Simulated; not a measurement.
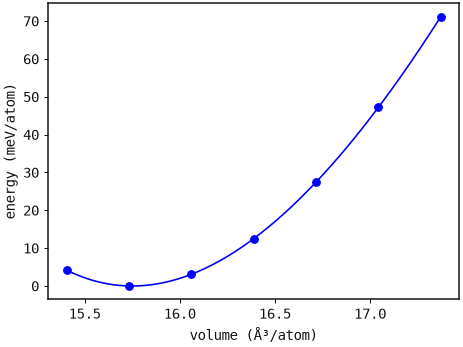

The figure shows the energy against volume for AlAu₂, space group I4/mmm (No. 139).

Structure:
```
CELL_PARAMETERS angstrom
-1.67151 1.67151 4.39908
1.67151 -1.67151 4.39908
1.67151 1.67151 -4.39908
ATOMIC_POSITIONS crystal
Au 0.34373 0.34373 0.00000
Au 0.65627 0.65627 0.00000
Al 0.00000 0.00000 0.00000
```

Method: plane-wave DFT, no spin polarisation; energies at scaled volumes of the given cell, shape and fractions fixed, counted from the fit's minimum, third-order Birch-Murnaghan fit. Level: LDA.

k mesh 11×11×11; occupations Fermi–Dirac; smearing width 0.05 eV; potentials built-in PAW; wave cutoff 420 eV; density cutoff 1680 eV.

This calculation gives: equilibrium volume 15.75 Å³/atom and bulk modulus 169 GPa.

Now the level changes from LDA to r2SCAN. The second calculation uses wave cutoff 500.0 eV. What happens?

The equilibrium volume rises from 15.75 to 16.38 Å³/atom (+4.0 %) and the bulk modulus falls from 169 to 151 GPa (−11 %).

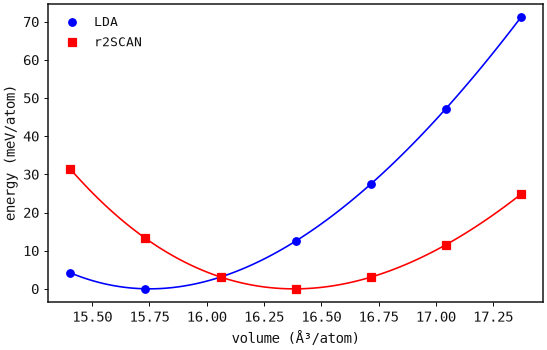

The two results together.

For both, limits of the calculation: spin-orbit coupling left out, heavy elements; the atomic fractions, and in a volume scan the shape, are frozen while scaling, which makes layered, chain and framework solids too stiff.

V0 and the bulk modulus come from third-order Birch–Murnaghan fits.

Wall times with 3 atoms in the input: LDA single point (7 runs), 2.9 to 4.5 s each; r2SCAN single point (7 runs), 7.6 to 15 s each; LDA equation of state, 24 s; r2SCAN equation of state, 70 s. They ran on 2 threads of Arm Neoverse V2. The times give a sense of scale, and aren't a controlled comparison. The hosts were shared with other jobs. The program was a development build.
